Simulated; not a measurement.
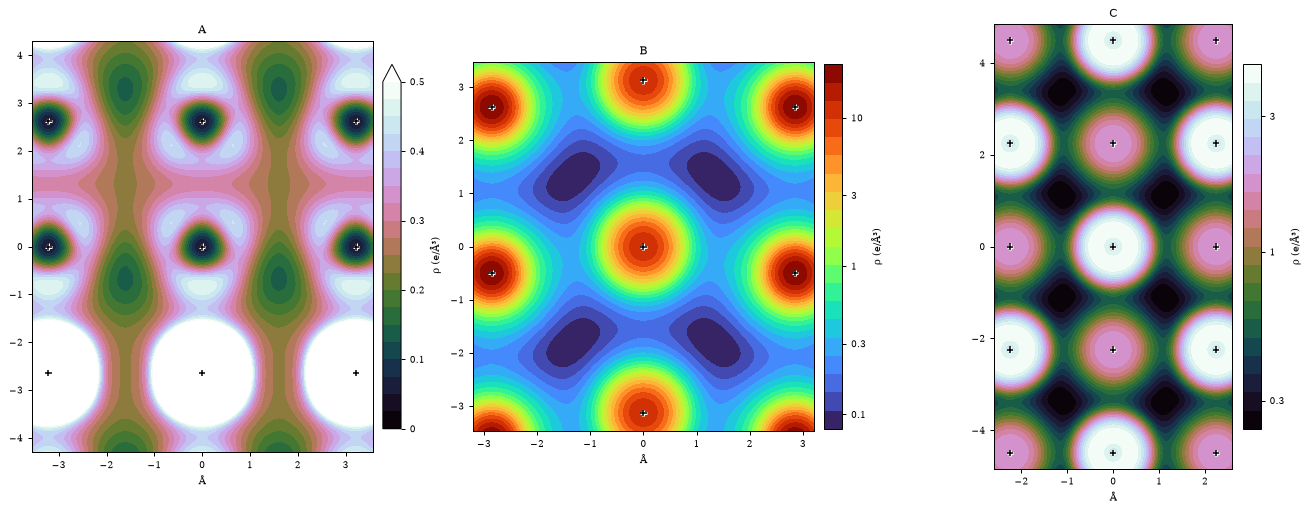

The valence pseudo-density of 3 systems, each on a plane through atoms (crosses mark nuclei in the plane).

Computed with DFT, PBE, plane-wave PAW, default files, scalar-relativistic.

System 1: TaC, the (100) plane of the conventional cell. Space group Fm-3m; computed pressure about −3 GPa in this cell; the program warned that a starting moment wasn't kept; spin-polarised, but the moments vanished.

```yaml
crystal:
  lattice:
    - [4.49000, 0.00000, 0.00000]
    - [0.00000, 4.49000, 0.00000]
    - [0.00000, 0.00000, 4.49000]
  atoms:
    - { symbol: Ta, position: [0.00000, 0.00000, 0.00000] }
    - { symbol: Ta, position: [0.50000, 0.50000, 0.00000] }
    - { symbol: Ta, position: [0.50000, 0.00000, 0.50000] }
    - { symbol: Ta, position: [0.00000, 0.50000, 0.50000] }
    - { symbol: C, position: [0.50000, 0.00000, 0.00000] }
    - { symbol: C, position: [0.00000, 0.50000, 0.00000] }
    - { symbol: C, position: [0.00000, 0.00000, 0.50000] }
    - { symbol: C, position: [0.50000, 0.50000, 0.50000] }
```

System 2: InSb, the (100) plane of the conventional cell. Space group Pmmn; computed pressure about 11 GPa in this cell.

```
In Sb
1.0
     5.35700    0.00000    0.00000
     0.00000    5.71200    0.00000
     0.00000    0.00000    3.12426
In Sb
2 2
Direct
  0.00000 0.00000 0.14243
  0.50000 0.50000 0.85757
  0.50000 0.00000 0.69715
  0.00000 0.50000 0.30285
```

System 3: Si₂W, the (010) plane of the conventional cell. Space group I4/mmm.

```
Si W
1.0
     3.21380    0.00000    0.00000
     0.00000    3.21380    0.00000
     0.00000    0.00000    7.90820
Si W
4 2
Cartesian
  0.0000 0.0000 2.6454
  1.6069 1.6069 6.5995
  0.0000 0.0000 5.2628
  1.6069 1.6069 1.3087
  0.0000 0.0000 0.0000
  1.6069 1.6069 3.9541
```

### Which map belongs to which system?

Panel A is system 3, Si₂W: the plane holds Si and W. Si–W (2.65 Å): ρ is about 0.4 e/Å³ halfway. Panel B is system 2, InSb: the plane holds In and Sb. In–Sb (2.90 Å): ρ at the midpoint is about 0.3 e/Å³. Panel C is system 1, TaC: the plane holds Ta and C. Ta–C (2.25 Å): ρ is about 0.55 e/Å³ halfway.

Run times: 3 timed runs behind this (inputs of 2 to 4 atoms) took 13 s to 2.6 min of wall time each, on one thread of Intel Xeon Platinum 8259CL (Skylake/Cascade Lake). Launch command: `dft run input.yaml --threads 1 --pin off --max-ram 3072MiB --backend cpu --events-out ev --progress --plain --runs-dir out`. The hosts were shared, and the program was a development build.
